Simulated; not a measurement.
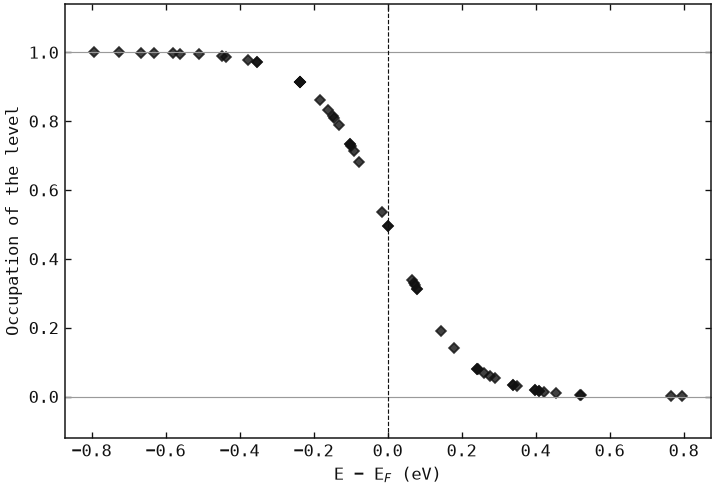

Occupations of the one-electron levels of the k mesh against their energy, from a run on MnNi$_{3}$, space group Pm-3m, 4 atoms in the cell, with the program.

Question: Which smearing scheme was used (Fermi-Dirac, Gaussian, Methfessel-Paxton or cold), and about what width?

Answer: Fermi-Dirac smearing with a width of 0.1 eV. The occupations stay between 0 and 1 and have long exponential tails; the slope at the Fermi level is 1/(4 × width).

The run behind this (4 atoms in its input) took 3.1 s (wall time) on one thread of Arm Neoverse V1. The host was shared with other jobs. The program was a development build.
